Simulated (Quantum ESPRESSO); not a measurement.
# Relaxation of cell and atoms of CuAu

The run: relaxation of cell and atoms of CuAu (R-3m, 2 atoms in the cell). Method and program: Kohn-Sham DFT of a periodic cell, PBEsol with D3, GBRV 1.5 PBEsol, no spin polarisation (Quantum ESPRESSO 7.5).

The structure derives from a Materials Project entry.

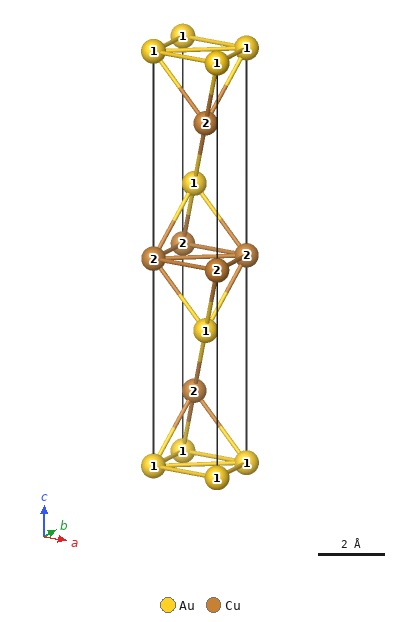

*The structure (ball-and-stick view of the cell 3 times as large as that of the calculation, set on its symmetry axes, seen slightly off an axis; atoms are numbered from 1 in the order of the input). An atom can appear more than once, as a periodic image.*

Near neighbours in the periodic cell (some may lie outside the picture): Au has 6 Au at 2.89 Å and 6 Cu at 2.70 Å; Cu has 6 Au at 2.70 Å and 6 Cu at 2.89 Å.

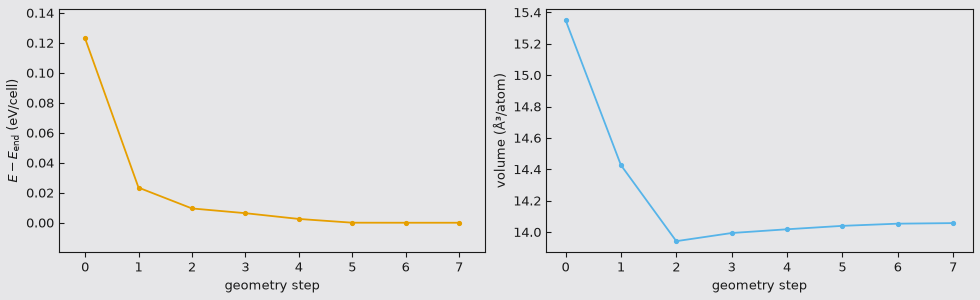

*Progress of the relaxation, step by step (steps are counted from 0).*

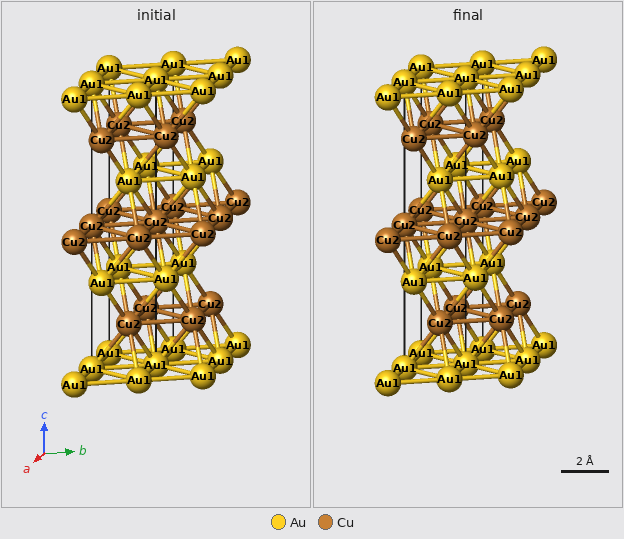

*Before (left) and after (right) the relaxation, at one scale (ball-and-stick view of the cell 3 times as large as that of the calculation, set on its symmetry axes, repeated 2 × 2 × 1, seen slightly off an axis).*

No atom moves by more than 0.005 Å relative to the cell. The drawn cell changes as follows: a = b 2.886 → 2.758 Å (−4.4 %), c 12.769 → 12.799 Å (+0.2 %); the volume changes by −8.4 %. Among the contacts that change: Cu2–Cu2 2.886 → 2.758 Å, Au1–Au1 2.886 → 2.758 Å, Au1–Cu2 2.703 → 2.662 Å. The space group stays R-3m (No. 166). The energy falls by 0.123 eV per cell of the calculation in 7 geometry steps. All forces vanish by symmetry, so only the cell relaxes. (Atoms are counted from 1 in the order of the input.)

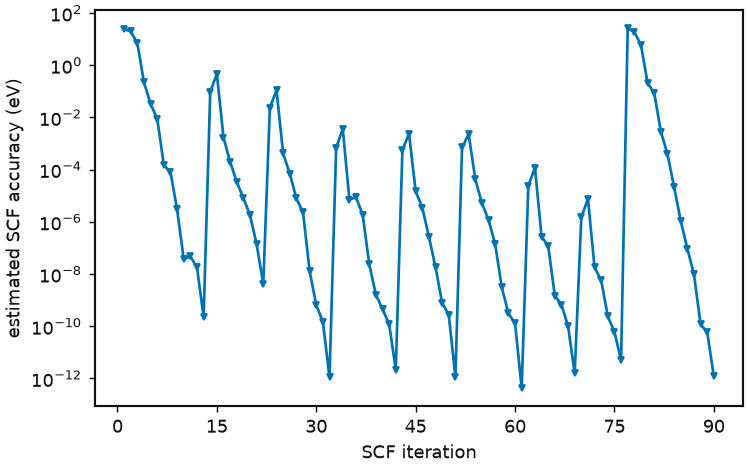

*Convergence of the self-consistent field: estimated SCF accuracy against the iteration.*

The field takes 90 iterations in all.

The input and output of the run follow.

**Input file**
```
&CONTROL
  calculation = 'vc-relax'
  prefix = 'pwscf'
  outdir = './tmp'
  pseudo_dir = './pseudo'
  tprnfor = .true.
  tstress = .true.
  disk_io = 'low'
  nstep = 40
  forc_conv_thr = 0.0004
  etot_conv_thr = 1d-05
/
&SYSTEM
  ibrav = 0
  celldm(1) = 8
  nat = 2
  ntyp = 2
  ecutwfc = 56
  ecutrho = 448
  nbnd = 22
  occupations = 'smearing'
  smearing = 'fd'
  degauss = 0.00367493
  vdw_corr = 'grimme-d3'
  dftd3_version = 3
/
&ELECTRONS
  conv_thr = 4d-10
  electron_maxstep = 120
  mixing_beta = 0.5
/
&IONS
  ion_dynamics = 'bfgs'
/
&CELL
  cell_dynamics = 'bfgs'
  press = 0
  press_conv_thr = 0.3
/
ATOMIC_SPECIES
Au   196.9666 au_pbesol_v1.uspp.F.UPF
Cu    63.5460 cu_pbesol_v1.2.uspp.F.UPF
CELL_PARAMETERS alat
  0.3408727780996   0.1968029901973   1.0053746347176
 -0.3408727780996   0.1968029901973   1.0053746347176
  0.0000000000000  -0.3936059803947   1.0053746347176
ATOMIC_POSITIONS crystal
Au     0.0000000000    0.0000000000    0.0000000000
Cu     0.5000000000    0.5000000000    0.5000000000
K_POINTS automatic
11 11 11 0 0 0
```

Launch command:
```bash
OMP_NUM_THREADS=1 mpirun -n 2 pw.x -nk 2 -in pw.in > pw.out
```

**What the program printed**
```
This program is part of the open-source Quantum ESPRESSO suite
     for quantum simulation of materials; please cite
         "P. Giannozzi et al., J. Phys.:Condens. Matter 21 395502 (2009);
         "P. Giannozzi et al., J. Phys.:Condens. Matter 29 465901 (2017);
         "P. Giannozzi et al., J. Chem. Phys. 152 154105 (2020);
          URL
     in publications or presentations arising from this work. More details at

     Message from routine setup:
     using ibrav=0 with symmetry is DISCOURAGED, use correct ibrav instead

     K-points division:     npool     =       2
     Subspace diagonalization in iterative solution of the eigenvalue problem:
     a serial algorithm will be used

     G-vector sticks info
     --------------------
     sticks:   dense  smooth     PW     G-vecs:    dense   smooth      PW
     Sum        1593     787    261                33121    11679    2267

     Using Slab Decomposition

     bravais-lattice index     =            0
     lattice parameter (alat)  =       8.0000  a.u.
     unit-cell volume          =     207.1921 (a.u.)^3
     number of atoms/cell      =            2
     number of atomic types    =            2
     number of electrons       =        30.00
     number of Kohn-Sham states=           22
     kinetic-energy cutoff     =      56.0000  Ry
     charge density cutoff     =     448.0000  Ry
     scf convergence threshold =      4.0E-10
     mixing beta               =       0.5000
     number of iterations used =            8  plain     mixing
     energy convergence thresh.=      1.0E-05
     force convergence thresh. =      4.0E-04
     press convergence thresh. =      3.0E-01
     Exchange-correlation= SLA  PW   PSX  PSC
                           (   1   4  10   8   0   0   0)
     nstep                     =           40

     celldm(1)=   8.000000  celldm(2)=   0.000000  celldm(3)=   0.000000
     celldm(4)=   0.000000  celldm(5)=   0.000000  celldm(6)=   0.000000

     crystal axes: (cart. coord. in units of alat)
               a(1) = (   0.340873   0.196803   1.005375 )
               a(2) = (  -0.340873   0.196803   1.005375 )
               a(3) = (   0.000000  -0.393606   1.005375 )

     reciprocal axes: (cart. coord. in units 2 pi/alat)
               b(1) = (  1.466823  0.846871  0.331551 )
               b(2) = ( -1.466823  0.846871  0.331551 )
               b(3) = (  0.000000 -1.693741  0.331551 )

     PseudoPot. # 1 for Au read from file:
     au_pbesol_v1.uspp.F.UPF
     Pseudo is Ultrasoft + core correction, Zval = 11.0
     Generated by new atomic code, or converted to UPF format
     Using radial grid of  985 points,  7 beta functions with:
                l(1) =   0
                l(2) =   0
                l(3) =   1
                l(4) =   1
                l(5) =   2
                l(6) =   2
                l(7) =   3
     Q(r) pseudized with  6 coefficients,  rinner =    1.900   1.900   1.900
                                                       1.900   1.900   1.900
                                                       1.900

     PseudoPot. # 2 for Cu read from file:
     cu_pbesol_v1.2.uspp.F.UPF
     Pseudo is Ultrasoft + core correction, Zval = 19.0
     Generated by new atomic code, or converted to UPF format
     Using radial grid of  867 points,  6 beta functions with:
                l(1) =   0
                l(2) =   0
                l(3) =   1
                l(4) =   1
                l(5) =   2
                l(6) =   2
     Q(r) pseudized with  8 coefficients,  rinner =    1.150   1.150   1.150
                                                       1.150   1.150

     atomic species   valence    mass     pseudopotential
     Au               11.00   196.96660     Au( 1.00)
     Cu               19.00    63.54600     Cu( 1.00)

     12 Sym. Ops., with inversion, found

   Cartesian axes

     site n.     atom                  positions (alat units)
         1        Au     tau(   1) = (   0.0000000   0.0000000   0.0000000  )
         2        Cu     tau(   2) = (   0.0000000  -0.0000000   1.5080620  )

     --------------------------------------------
     DFT-D3 Dispersion Correction (3-body terms):
     --------------------------------------------
       Reference C6 values for interpolation:

         atom   Coordination number   C6
         Cu         0.000           674.36
         Cu         0.958           349.99
         Au         0.000           684.71
         Au         0.985           634.31

       Values used:

         atom   Coordination number  R0_AB[au]  C6      C8
         Au         8.417            3.077    634.31  61970.00
         Cu         5.901            3.119    349.99  28675.33

         Molecular C6 ( Ry / a.u.^6 ) =      1915.10

     number of k points=   146  Fermi-Dirac smearing, width (Ry)=  0.0037

     Number of k-points >= 100: set verbosity='high' to print them.

     Dense  grid:    33121 G-vectors     FFT dimensions: (  60,  60,  60)

     Smooth grid:    11679 G-vectors     FFT dimensions: (  45,  45,  45)

     Check: negative core charge=   -0.000002

     Initial potential from superposition of free atoms

     starting charge      28.9999, renormalised to      30.0000
     Starting wfcs are   22 randomized atomic wfcs

     Self-consistent Calculation

     iteration #  1     ecut=    56.00 Ry     beta= 0.50
     Davidson diagonalization with overlap
     ethr =  1.00E-02,  avg # of iterations =  5.4

     total energy              =    -517.52253338 Ry
     estimated scf accuracy    <       1.79914346 Ry

     iteration #  2     ecut=    56.00 Ry     beta= 0.50
     Davidson diagonalization with overlap
     ethr =  6.00E-03,  avg # of iterations =  2.0

     total energy              =    -518.01424898 Ry
     estimated scf accuracy    <       1.46783197 Ry

     iteration #  3     ecut=    56.00 Ry     beta= 0.50
     Davidson diagonalization with overlap
     ethr =  4.89E-03,  avg # of iterations =  1.5

     total energy              =    -518.26634107 Ry
     estimated scf accuracy    <       0.50409693 Ry

     iteration #  4     ecut=    56.00 Ry     beta= 0.50
     Davidson diagonalization with overlap
     ethr =  1.68E-03,  avg # of iterations =  2.0

     total energy              =    -518.32130360 Ry
     estimated scf accuracy    <       0.01597186 Ry

     iteration #  5     ecut=    56.00 Ry     beta= 0.50
     Davidson diagonalization with overlap
     ethr =  5.32E-05,  avg # of iterations =  3.4

     total energy              =    -518.32451188 Ry
     estimated scf accuracy    <       0.00244099 Ry

     iteration #  6     ecut=    56.00 Ry     beta= 0.50
     Davidson diagonalization with overlap
     ethr =  8.14E-06,  avg # of iterations =  3.7

     total energy              =    -518.32499487 Ry
     estimated scf accuracy    <       0.00065838 Ry

     iteration #  7     ecut=    56.00 Ry     beta= 0.50
     Davidson diagonalization with overlap
     ethr =  2.19E-06,  avg # of iterations =  3.2

     total energy              =    -518.32507006 Ry
     estimated scf accuracy    <       0.00001127 Ry

     iteration #  8     ecut=    56.00 Ry     beta= 0.50
     Davidson diagonalization with overlap
     ethr =  3.76E-08,  avg # of iterations =  4.8

     total energy              =    -518.32507983 Ry
     estimated scf accuracy    <       0.00000586 Ry

     iteration #  9     ecut=    56.00 Ry     beta= 0.50
     Davidson diagonalization with overlap
     ethr =  1.95E-08,  avg # of iterations =  1.4

     total energy              =    -518.32508045 Ry
     estimated scf accuracy    <       0.00000022 Ry

     iteration # 10     ecut=    56.00 Ry     beta= 0.50
     Davidson diagonalization with overlap
     ethr =  7.27E-10,  avg # of iterations =  3.6

     total energy              =    -518.32508055 Ry
     estimated scf accuracy    <          2.7E-09 Ry

[... 70 further cycles ...]
     iteration #  5     ecut=    56.00 Ry     beta= 0.50
     Davidson diagonalization with overlap
     ethr =  5.09E-05,  avg # of iterations =  2.9

     total energy              =    -518.33298840 Ry
     estimated scf accuracy    <       0.00640485 Ry

     iteration #  6     ecut=    56.00 Ry     beta= 0.50
     Davidson diagonalization with overlap
     ethr =  2.13E-05,  avg # of iterations =  1.8

     total energy              =    -518.33391461 Ry
     estimated scf accuracy    <       0.00021412 Ry

     iteration #  7     ecut=    56.00 Ry     beta= 0.50
     Davidson diagonalization with overlap
     ethr =  7.14E-07,  avg # of iterations =  6.1

     total energy              =    -518.33396925 Ry
     estimated scf accuracy    <       0.00002909 Ry

     iteration #  8     ecut=    56.00 Ry     beta= 0.50
     Davidson diagonalization with overlap
     ethr =  9.70E-08,  avg # of iterations =  2.1

     total energy              =    -518.33397530 Ry
     estimated scf accuracy    <       0.00000159 Ry

     iteration #  9     ecut=    56.00 Ry     beta= 0.50
     Davidson diagonalization with overlap
     ethr =  5.31E-09,  avg # of iterations =  3.2

     total energy              =    -518.33397574 Ry
     estimated scf accuracy    <       0.00000008 Ry

     iteration # 10     ecut=    56.00 Ry     beta= 0.50
     Davidson diagonalization with overlap
     ethr =  2.79E-10,  avg # of iterations =  3.5

     total energy              =    -518.33397577 Ry
     estimated scf accuracy    <          6.9E-09 Ry

     iteration # 11     ecut=    56.00 Ry     beta= 0.50
     Davidson diagonalization with overlap
     ethr =  2.30E-11,  avg # of iterations =  2.7

     total energy              =    -518.33397577 Ry
     estimated scf accuracy    <          7.2E-10 Ry

     iteration # 12     ecut=    56.00 Ry     beta= 0.50
     Davidson diagonalization with overlap
     ethr =  2.40E-12,  avg # of iterations =  3.4

     total energy              =    -518.33397577 Ry
     estimated scf accuracy    <          8.9E-12 Ry

     iteration # 13     ecut=    56.00 Ry     beta= 0.50
     Davidson diagonalization with overlap
     ethr =  1.00E-13,  avg # of iterations =  4.2

     total energy              =    -518.33397577 Ry
     estimated scf accuracy    <          4.3E-12 Ry

     iteration # 14     ecut=    56.00 Ry     beta= 0.50
     Davidson diagonalization with overlap
     ethr =  1.00E-13,  avg # of iterations =  1.0

     End of self-consistent calculation

     Number of k-points >= 100: set verbosity='high' to print the bands.

     the Fermi energy is    16.4246 ev

!    total energy              =    -518.33397577 Ry
     estimated scf accuracy    <          9.0E-14 Ry
     smearing contrib. (-TS)   =      -0.00031154 Ry
     internal energy E=F+TS    =    -518.33366423 Ry

     The total energy is F=E-TS. E is the sum of the following terms:
     one-electron contribution =    -300.15387178 Ry
     hartree contribution      =     175.73025676 Ry
     xc contribution           =    -100.44807690 Ry
     ewald contribution        =    -293.38798975 Ry
     DFT-D3 Dispersion         =      -0.07398256 Ry

     convergence has been achieved in  14 iterations

     Forces acting on atoms (cartesian axes, Ry/au):

     atom    1 type  1   force =    -0.00000000    0.00000000    0.00000000
     atom    2 type  2   force =     0.00000000   -0.00000000   -0.00000000

     Total force =     0.000000     Total SCF correction =     0.000000

     Computing stress (Cartesian axis) and pressure

          total   stress  (Ry/bohr**3)                   (kbar)     P=       -1.22
  -0.00000980  -0.00000000  -0.00000000           -1.44       -0.00       -0.00
   0.00000000  -0.00000980  -0.00000000            0.00       -1.44       -0.00
  -0.00000000  -0.00000000  -0.00000524           -0.00       -0.00       -0.77

=------------------------------------------------------------------------------=
   JOB DONE.
=------------------------------------------------------------------------------=
```

**Results in brief**

```csv
quantity,value
outcome,converged
space group (tolerance 0.01 Å),R-3m (166)
electrons treated,30
free energy,−7052.2930 eV
Fermi energy,16.425 eV
gap on the k-point mesh,none (metallic)
pressure,−0.12 GPa
final volume,28.11 Å³
largest force (length of the vector) at the end,under 0.001 eV/Å
final cell,"a = 4.554 Å, b = 4.554 Å, c = 4.554 Å, α = 35.26°, β = 35.26°, γ = 35.26°"
hardware,"2 threads of Arm Neoverse V2, 24 GiB of memory available, shared host"
wall time,13 min (CPU time 25 min)
peak memory,0.42 GiB
```

**Remarks**

Spin–orbit coupling is left out, which matters for Au.
